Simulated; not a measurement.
Consider WS₂.

```
W S
1.0
     3.14608    0.00000    0.00000
    -1.57304    2.72459    0.00000
     0.00000    0.00000   12.70461
W S
2 4
Direct
  0.33333 0.66667 0.25000
  0.66667 0.33333 0.75000
  0.33333 0.66667 0.62660
  0.66667 0.33333 0.12660
  0.33333 0.66667 0.87340
  0.66667 0.33333 0.37340
```

Space group P6₃/mmc; a cell that goes back to a database of computed crystals (as listed there, or changed since), not necessarily the ambient phase.

Method: DFT PBEsol, scalar-relativistic, plane waves, PAW.

What can the converged valence pseudo-density and electron localisation function tell about the bonding?

W–S (2.40 Å): the density is about 0.64 e/Å³ at the midpoint; the ELF peaks at about 0.85 in the valence shell of S, 0.8 Å from its nucleus, and is about 0.50 at the midpoint.

Metal or insulator at this level of theory?

It is gapped, with a Kohn–Sham gap of 1.1 eV on the k-point mesh (the band edges may lie off the mesh, which would make the gap smaller).

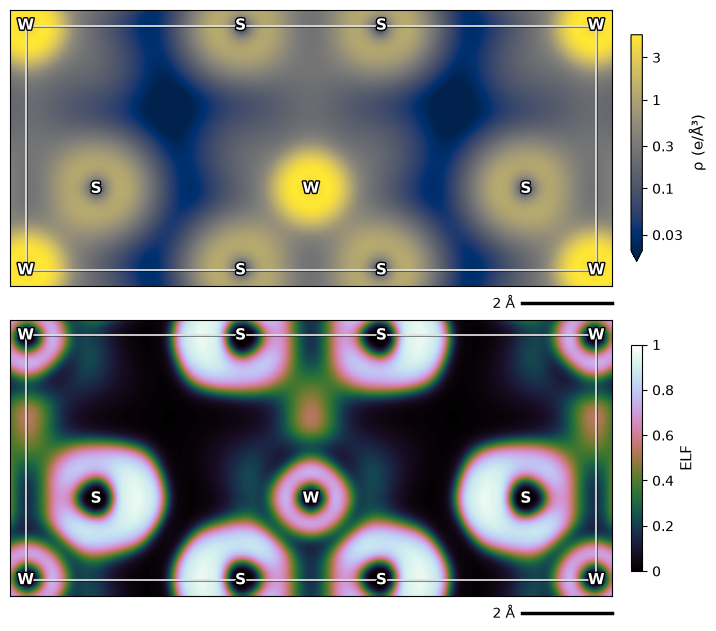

Computed valence pseudo-density and electron localisation function on the (110) plane of the conventional cell, in this order. 

In a PAW calculation such maps are meaningful between the atoms, not at the nuclei.

Run time: a run of the PBEsol cell relaxation behind this (6 atoms in its input) needed 38 s of wall time on one thread of AMD EPYC 7R43 (Zen 3), with a peak memory of 0.47 GiB. The command was `dft run input.yaml --threads 1 --pin off --max-ram 2560MiB --backend cpu --events-out ev --progress --plain --runs-dir out`. The host was shared, and the program was a development build.
